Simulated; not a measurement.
Run report: CrB, single-point calculation

- system: CrB (4 atoms in the cell)
- method: DFT, PBE, PAW with the program's default frozen-core files, scalar-relativistic

The structure derives from an entry of the Crystallography Open Database. It belongs to a series of runs on one base structure; here: spiral at 1 of the way from GAMMA to Y, PAW files. Figures and captions count atoms from 1; the log counts them from 0 in places.

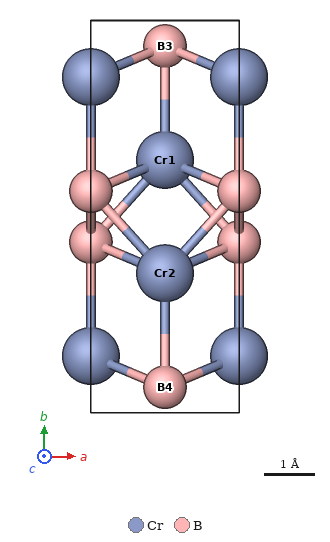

*The structure as given in the input (ball-and-stick view of the cell 2 times as large as that of the calculation, set on its symmetry axes, along the c axis; atoms are numbered from 1 in the order of the input).*

### Input
```yaml
crystal:
  lattice:
    - [1.4845, -3.929, 0.0]
    - [1.4845, 3.929, 0.0]
    - [0.0, 0.0, 2.932]
  atoms:
    - { symbol: Cr, position: [0.8555, 0.1445, 0.25], spin: 3.0, spin_axis: [1.0, 0.0, 0.0] }
    - { symbol: Cr, position: [0.1445, 0.8555, 0.75], spin: 3.0, spin_axis: [1.0, 0.0, 0.0] }
    - { symbol: B, position: [0.565, 0.435, 0.25] }
    - { symbol: B, position: [0.435, 0.565, 0.75] }
magnetization:
  noncollinear: true
  spin_spiral: { q: [-0.5, 0.5, 0.0] }
kpoints:
  mp_grid: { grid: [10, 10, 10], shift: [0.5, 0.5, 0.0] }
scf:
  occupations: { method: fermi_dirac, width: 0.1 }
  lower_state_search: "off"
hamiltonian:
  xc: pbe
  pseudopotentials: { kind: paw }
output:
  eigenvalues: false
```

Hardware: 2 threads of Arm Neoverse V1, 24 GiB of memory available, shared host.

Launch command:
```bash
dft run input.yaml --threads 2 --pin off --max-ram 6144MiB --backend cpu --events-out ev --progress --plain --runs-dir out
```

### Log
```
settings of this run that can trade accuracy for cost: output.eigenvalues: false. Do not mix this run's numbers with those of runs without the same settings; the input reference describes each key
Engine: dft, aarch64-unknown-linux-gnu
Pseudopotentials: kind: paw
Pseudopotential: Cr, paw, valence charge 14, recommended cutoff 420 eV (normal), Cr.paw
Pseudopotential: B, paw, valence charge 3, recommended cutoff 420 eV (normal), B.paw
Functional definition: PBE
  parameter kappa = 0.804
  parameter beta = 0.06672455060314922
  exchange = pbe_x(kappa = kappa, mu = beta*pi^2/3)
  correlation = pbe_c(beta = beta)
Crystal: 4 atoms, lattice volume = 34.202 Å³
Basis set: ecut = 420 eV, 637 PW (Γ)
Bands: 42, of which v1, the nominal top of the filled ones, is band 34 counted from 1 (33 counted from 0)
Symmetry: 4 space group operations
k-points: 180 of 1000
Spin spiral: q = (-0.5, 0.5, 0) of the reciprocal vectors; moments are told in the frame that turns with it, a site's in that at the site
Non-local potential: Cr, projectors of the file, l = 0: 3, l = 1: 2, l = 2: 3, l = 3: 1
Non-local potential: B, projectors of the file, l = 0: 2, l = 1: 2, l = 2: 1
PAW form: soft (Blöchl's): semilocal exchange-correlation on the pseudo side does not see the compensation charge
PAW one-centre angular grid: Cr, 590 points (default); XC on 64 Gauss nodes
PAW one-centre angular grid: B, 110 points (default); XC on 64 Gauss nodes
Initial density: superposition of atomic densities (chi_scale 0.1, normalization cell)
Starting moments: Σ|m| = 6 μB on 2 of 4 sites
Initial wavefunctions: pseudopotential atomic-orbital guess
Functional: x = pbe(κ = 0.804, μ = 0.2195149727645171), c = pbe(β = 0.06672455060314922)
SCF iter   1: F=—  HF=-7076.421603 eV  |F-HF|=—  |Δ(HF+E_count)|=         —  Δρ=3.28e-1  dr2=4.10e1  dr2_m=8.68e0  ethr=3.10e-3  |M|=1.95e0 ∫|m|=2.30e0 μB  |m|>n=0.0e0 m-floor=0.0e0 τ_xc=3.5e-2 mc-row=0.0e0  β_m=0.30  ⟨swp⟩=5.5  Hψ=29357  notcnv=0
preconditioner: auto → Kerker (q_TF=auto, 2.726 Å⁻¹)  [metal: Δε(μ)=0.005 eV  Ē_g=7.933 eV  σ=0.100 eV  W_gap=0.01  n_scr=12 (ndim 8)  ℏωp=26.9 eV  f_vac=0.000  D(μ)=2.51/eV (n_scr^D=26)]
spin=Noncollinear: Kerker preconditioning applied to the charge; magnetization (m_x, m_y, m_z) channels mix plain (no charge-response kernel on spin).
SCF iter   2: F=—  HF=-7069.981462 eV  |F-HF|=—  |Δ(HF+E_count)|=    6.44e0  Δρ=1.94e-1  dr2=7.02e0  dr2_m=3.05e0  ethr=3.10e-3  |M|=2.23e0 ∫|m|=2.65e0 μB  |m|>n=0.0e0 m-floor=0.0e0 τ_xc=3.1e-2 mc-row=0.0e0  β_m=0.30  ⟨swp⟩=4.0  Hψ=19925  notcnv=0
SCF iter   3: F=—  HF=-7068.913270 eV  |F-HF|=—  |Δ(HF+E_count)|=    1.07e0  Δρ=1.25e-1  dr2=3.18e-1  dr2_m=1.26e0  ethr=3.10e-3  |M|=2.28e0 ∫|m|=2.76e0 μB  |m|>n=0.0e0 m-floor=0.0e0 τ_xc=3.4e-2 mc-row=0.0e0  β_m=0.30  ⟨swp⟩=3.7  Hψ=16615  notcnv=0
SCF iter   4: F=—  HF=-7069.029676 eV  |F-HF|=—  |Δ(HF+E_count)|=   1.16e-1  Δρ=1.23e-1  dr2=2.82e-1  dr2_m=1.22e0  ethr=9.34e-4  |M|=1.90e0 ∫|m|=2.34e0 μB  |m|>n=0.0e0 m-floor=0.0e0 τ_xc=3.7e-2 mc-row=0.0e0  β_m=0.30  ⟨swp⟩=3.1  Hψ=16614  notcnv=0
SCF iter   5: F=—  HF=-7069.071787 eV  |F-HF|=—  |Δ(HF+E_count)|=   4.21e-2  Δρ=9.53e-2  dr2=1.48e-2  dr2_m=7.34e-1  ethr=8.29e-4  |M|=1.77e0 ∫|m|=2.22e0 μB  |m|>n=0.0e0 m-floor=0.0e0 τ_xc=3.7e-2 mc-row=0.0e0  β_m=0.30  ⟨swp⟩=3.7  Hψ=14520  notcnv=0
SCF iter   6: F=—  HF=-7069.153531 eV  |F-HF|=—  |Δ(HF+E_count)|=   8.17e-2  Δρ=8.29e-2  dr2=4.47e-3  dr2_m=5.55e-1  ethr=4.34e-5  |M|=1.60e0 ∫|m|=2.01e0 μB  |m|>n=0.0e0 m-floor=0.0e0 τ_xc=3.6e-2 mc-row=0.0e0  β_m=0.30  ⟨swp⟩=2.0  Hψ=15906  notcnv=0
SCF iter   7: F=—  HF=-7069.214685 eV  |F-HF|=—  |Δ(HF+E_count)|=   6.12e-2  Δρ=7.14e-2  dr2=6.83e-4  dr2_m=4.12e-1  ethr=1.32e-5  |M|=1.45e0 ∫|m|=1.84e0 μB  |m|>n=0.0e0 m-floor=0.0e0 τ_xc=3.3e-2 mc-row=0.0e0  β_m=0.30  ⟨swp⟩=2.4  Hψ=14839  notcnv=0
SCF iter   8: F=—  HF=-7069.262042 eV  |F-HF|=—  |Δ(HF+E_count)|=   4.74e-2  Δρ=6.26e-2  dr2=6.92e-4  dr2_m=3.17e-1  ethr=2.01e-6  |M|=1.31e0 ∫|m|=1.68e0 μB  |m|>n=0.0e0 m-floor=0.0e0 τ_xc=3.0e-2 mc-row=0.0e0  β_m=0.30  ⟨swp⟩=3.2  Hψ=16129  notcnv=0
SCF iter   9: F=—  HF=-7069.299780 eV  |F-HF|=—  |Δ(HF+E_count)|=   3.77e-2  Δρ=5.48e-2  dr2=8.70e-5  dr2_m=2.43e-1  ethr=2.01e-6  |M|=1.19e0 ∫|m|=1.54e0 μB  |m|>n=0.0e0 m-floor=0.0e0 τ_xc=2.7e-2 mc-row=0.0e0  β_m=0.30  ⟨swp⟩=3.4  Hψ=18051  notcnv=0
SCF iter  10: F=—  HF=-7069.328550 eV  |F-HF|=—  |Δ(HF+E_count)|=   2.88e-2  Δρ=4.90e-2  dr2=7.55e-4  dr2_m=1.95e-1  ethr=2.56e-7  |M|=1.08e0 ∫|m|=1.40e0 μB  |m|>n=0.0e0 m-floor=0.0e0 τ_xc=2.4e-2 mc-row=0.0e0  β_m=0.30  ⟨swp⟩=3.2  Hψ=17615  notcnv=0
Mixer restart at iter 10: flushing history
spin-set hold released at iteration 10 (site moments contracting): the magnetisation degrees of freedom join the quasi-Newton model from the next iteration; the mixer history was flushed
SCF iter  11: F=—  HF=-7069.351903 eV  |F-HF|=—  |Δ(HF+E_count)|=   2.34e-2  Δρ=4.36e-2  dr2=3.60e-4  dr2_m=1.54e-1  ethr=2.56e-7  |M|=9.76e-1 ∫|m|=1.28e0 μB  |m|>n=0.0e0 m-floor=0.0e0 τ_xc=2.1e-2 mc-row=0.0e0  β_m=0.27  ⟨swp⟩=3.1  Hψ=17379  notcnv=0
SCF iter  12: F=—  HF=-7069.413788 eV  |F-HF|=—  |Δ(HF+E_count)|=   6.19e-2  Δρ=2.70e-2  dr2=6.95e-4  dr2_m=5.95e-2  ethr=2.56e-7  |M|=6.36e-1 ∫|m|=8.48e-1 μB  |m|>n=0.0e0 m-floor=0.0e0 τ_xc=1.1e-2 mc-row=0.0e0  β_m=0.58  ⟨swp⟩=4.4  Hψ=22063  notcnv=0
SCF iter  13: F=—  HF=-7069.457899 eV  |F-HF|=—  |Δ(HF+E_count)|=   4.41e-2  Δρ=2.36e-3  dr2=1.38e-3  dr2_m=7.97e-4  ethr=2.56e-7  |M|=8.87e-2 ∫|m|=1.57e-1 μB  |m|>n=0.0e0 m-floor=0.0e0 τ_xc=7.5e-4 mc-row=0.0e0  β_m=0.68  ⟨swp⟩=4.6  Hψ=23724  notcnv=0  defer=1
SCF iter  14: F=—  HF=-7069.458798 eV  |F-HF|=—  |Δ(HF+E_count)|=   9.00e-4  Δρ=1.73e-3  dr2=1.01e-4  dr2_m=4.62e-4  ethr=2.56e-7  |M|=6.32e-2 ∫|m|=1.17e-1 μB  |m|>n=0.0e0 m-floor=0.0e0 τ_xc=3.4e-4 mc-row=0.0e0  β_m=0.84  ⟨swp⟩=3.0  Hψ=16835  notcnv=0
SCF iter  15: F=—  HF=-7069.459990 eV  |F-HF|=—  |Δ(HF+E_count)|=   1.19e-3  Δρ=2.79e-3  dr2=3.42e-3  dr2_m=1.21e-4  ethr=2.56e-7  |M|=1.46e-2 ∫|m|=4.91e-2 μB  |m|>n=0.0e0 m-floor=0.0e0 τ_xc=1.9e-5 mc-row=0.0e0  β_m=0.79  ⟨swp⟩=3.1  Hψ=17102  notcnv=0  recentre
SCF iter  16: F=—  HF=-7069.459973 eV  |F-HF|=—  |Δ(HF+E_count)|=   1.73e-5  Δρ=2.30e-3  dr2=2.33e-3  dr2_m=1.01e-4  ethr=2.56e-7  |M|=8.68e-3 ∫|m|=4.26e-2 μB  |m|>n=0.0e0 m-floor=0.0e0 τ_xc=2.0e-5 mc-row=0.0e0  β_m=0.77  ⟨swp⟩=3.0  Hψ=16160  notcnv=0
SCF iter  17: F=—  HF=-7069.459924 eV  |F-HF|=—  |Δ(HF+E_count)|=   4.90e-5  Δρ=7.76e-4  dr2=3.84e-6  dr2_m=5.09e-5  ethr=2.56e-7  |M|=2.66e-3 ∫|m|=2.60e-2 μB  |m|>n=0.0e0 m-floor=0.0e0 τ_xc=1.2e-5 mc-row=0.0e0  β_m=0.89  ⟨swp⟩=2.8  Hψ=14211  notcnv=0
SCF iter  18: F=—  HF=-7069.459964 eV  |F-HF|=—  |Δ(HF+E_count)|=   4.08e-5  Δρ=2.16e-4  dr2=3.45e-6  dr2_m=4.39e-6  ethr=1.13e-8  |M|=2.29e-3 ∫|m|=6.14e-3 μB  |m|>n=0.0e0 m-floor=0.0e0 τ_xc=9.1e-7 mc-row=0.0e0  β_m=0.89  ⟨swp⟩=3.1  Hψ=17179  notcnv=0
SCF iter  19: F=—  HF=-7069.459967 eV  |F-HF|=—  |Δ(HF+E_count)|=   2.43e-6  Δρ=5.18e-5  dr2=1.44e-7  dr2_m=3.16e-7  ethr=1.02e-8  |M|=5.39e-5 ∫|m|=9.51e-4 μB  |m|>n=0.0e0 m-floor=0.0e0 τ_xc=1.1e-7 mc-row=0.0e0  β_m=0.95  ⟨swp⟩=2.5  Hψ=14621  notcnv=0
iter 20 did not close the SCF: its close was put off for a magnetic moment that had not settled (scf_convergence_deferred on its scf_iter line)
SCF iter  20: F=-7069.459967 eV  HF=-7069.459967 eV  |F-HF|=3.17e-8  |Δ(HF+E_count)|=   5.93e-7  Δρ=1.40e-5  dr2=5.91e-8  dr2_m=1.59e-8  ethr=2.94e-10  |M|=9.84e-5 ∫|m|=2.85e-4 μB  |m|>n=0.0e0 m-floor=0.0e0 τ_xc=1.8e-9 mc-row=0.0e0  β_m=0.97  ⟨swp⟩=3.1  Hψ=20200  notcnv=0
iter 21 did not close the SCF: its close was put off for a magnetic moment that had not settled (scf_convergence_deferred on its scf_iter line)
SCF iter  21: F=-7069.459967 eV  HF=-7069.459967 eV  |F-HF|=1.48e-9  |Δ(HF+E_count)|=   2.38e-8  Δρ=2.93e-6  dr2=1.87e-9  dr2_m=8.59e-10  ethr=1.74e-10  |M|=2.24e-5 ∫|m|=8.69e-5 μB  |m|>n=0.0e0 m-floor=0.0e0 τ_xc=1.4e-10 mc-row=0.0e0  β_m=0.97  ⟨swp⟩=1.0  Hψ=21512  notcnv=0
iter 22 did not close the SCF: its close was put off for a magnetic moment that had not settled (scf_convergence_deferred on its scf_iter line)
SCF iter  22: F=-7069.459967 eV  HF=-7069.459967 eV  |F-HF|=2.41e-9  |Δ(HF+E_count)|=   1.64e-9  Δρ=2.93e-6  dr2=2.40e-9  dr2_m=5.98e-11  ethr=5.50e-12  |M|=5.45e-6 ∫|m|=1.75e-5 μB  |m|>n=0.0e0 m-floor=0.0e0 τ_xc=5.9e-12 mc-row=0.0e0  β_m=0.84  ⟨swp⟩=1.0  Hψ=23002  notcnv=0
SCF iter  23: F=-7069.459967 eV  HF=-7069.459967 eV  |F-HF|=5.82e-11  |Δ(HF+E_count)|=  4.79e-10  Δρ=5.72e-7  dr2=9.58e-11  dr2_m=2.49e-11  ethr=5.50e-12  |M|=2.97e-6 ∫|m|=1.32e-5 μB  |m|>n=0.0e0 m-floor=0.0e0 τ_xc=3.3e-12 mc-row=0.0e0  ⟨swp⟩=1.0  Hψ=18753  notcnv=0
WARN: the starting moments were not kept: the SCF closed with an absolute magnetisation of 1.3e-5 μB, where they sum to 6 μB in size (2 sites). That is at most 0.1 of that sum. Measured as dr2_m measures the in/out step, that magnetisation stands 6.1e-11 eV from none, at or under the dr2_threshold of 1.0e-7 eV: it is no larger than a step whose dr2_m would equal this threshold. The system may hold no moment; this SCF shows only that its start led to no more than that. To try another start: raise the starting moments (crystal.atoms[].spin, magnetization.per_species, magnetization.initial_magnetization, or on a non-collinear deck that types none of these the spinor_matrix: blocks that start its atoms; where the total moment is fixed, keep their sum and leave initial_magnetization as it is; typed ones take the place of any that the run laid by itself, positive ones on a crystal's lanthanoids without a Hubbard term where scf.initial_density.shell_occupations: [] is typed) or, if the notice of its spin-set hold's release reads "site moments contracting" or "site moments show no strong build", lengthen the hold (scf.mixing.spin_hold: { on: { confirm: 4 } }). Each may lead to a state that holds a moment. A second SCF, from the converged charge density, with the starting moments and any scf.initial_density.shell_occupations laid on it anew, would have followed, and was not run: the deck does not ask for one (magnetization.retry_lost_moments is false, the default). To let it run, set magnetization.retry_lost_moments: true and run the deck again, where that key's refused combinations let it; where memory then withholds it, that run's warning says so.
SCF 1 converged in 23 iterations: F = -7069.459967 eV  dr2 = 9.58e-11
  greatest PAW one-centre occupation: 1.000 electrons in one spin orbital (limit 2), on the Cr atom at site 1 (counted from 0), in its partial waves of l = 0
```

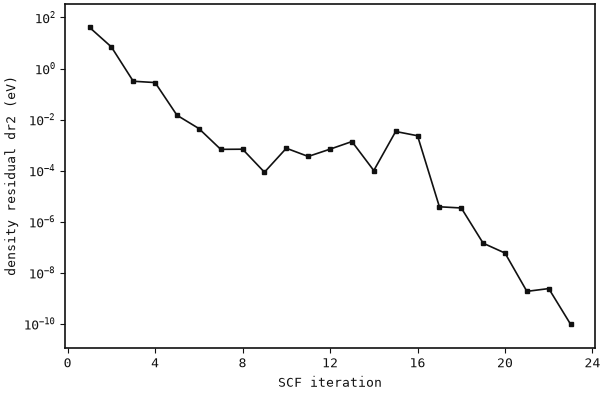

*Convergence of the self-consistent field: density residual dr2 against the SCF iteration.*

The residual falls unevenly and jumps up by a factor of two or more 2 times on the way down.

```
SCF converged after 23 iterations
Magnetization: |M| = 0.0000 μB,  M = (-0.0000, +0.0000, +0.0000) μB
Absolute magnetization: 0.0000 μB (∫|m|, with the PAW one-centre terms)
  site 0: m = (-0.0000, -0.0000, +0.0000) μB, |m| = 0.0000 μB  (R = 0.90 Å)
  site 1: m = (+0.0000, +0.0000, +0.0000) μB, |m| = 0.0000 μB  (R = 0.90 Å)
  site 2: m = (-0.0000, -0.0000, +0.0000) μB, |m| = 0.0000 μB  (R = 0.74 Å)
  site 3: m = (+0.0000, +0.0000, +0.0000) μB, |m| = 0.0000 μB  (R = 0.74 Å)
Free energy (F): -7069.459967 eV
Harris-Foulkes:  -7069.459967 eV  (|F-HF|=5.82e-11)
Internal energy: -7069.364511 eV  (E = F + TS)
E sigma→0 (E₀):  -7069.412239 eV
Entropy (-TS):   -0.095457 eV (-23.864 meV/atom)
Fermi energy:    17.738322 eV
--- Per-component energies (eV) ---
  E_band       = -283.299632
  E_kinetic    = 787.586030
  E_local      = -2672.027314  (includes V_loc(G=0)·N_el)
  E_nonlocal   = 178.117572
  E_hartree    = 1171.238874
  E_xc         = -346.805682
  E_vxc        = -436.987281  (∫ρ·V_xc dr)
  E_paw        = -2546.173840  (= ΣΔE_a)
  E_vpaw       = -482.466511  (= ΣTr[D̂ρ^β])
  E_aug_tail   = 0.000757  (compensation charges beyond the density's cutoff)
  E_ewald      = -3641.300909
  E_smearing   = -0.095457  (= −TS)
  E_closure    = 0.000000  (closes the sum)
  Σ components = -7069.459967   (vs F -7069.459967, Δ=0.00e0)
settings of this run that can trade accuracy for cost: output.eigenvalues: false. Do not mix this run's numbers with those of runs without the same settings; the input reference describes each key
```

### Key numbers

```csv
quantity,value
outcome,converged
space group (tolerance 0.01 Å),Cmcm (63)
electrons treated,34
free energy,−7069.4600 eV
Fermi energy,17.738 eV
net moment of the cell,0.00 μB
integrated absolute moment,0.00 μB
wall time,2.3 min (CPU time 4.7 min)
peak memory,0.71 GiB
```

### Remarks

The program warns: some starting moments were not kept.
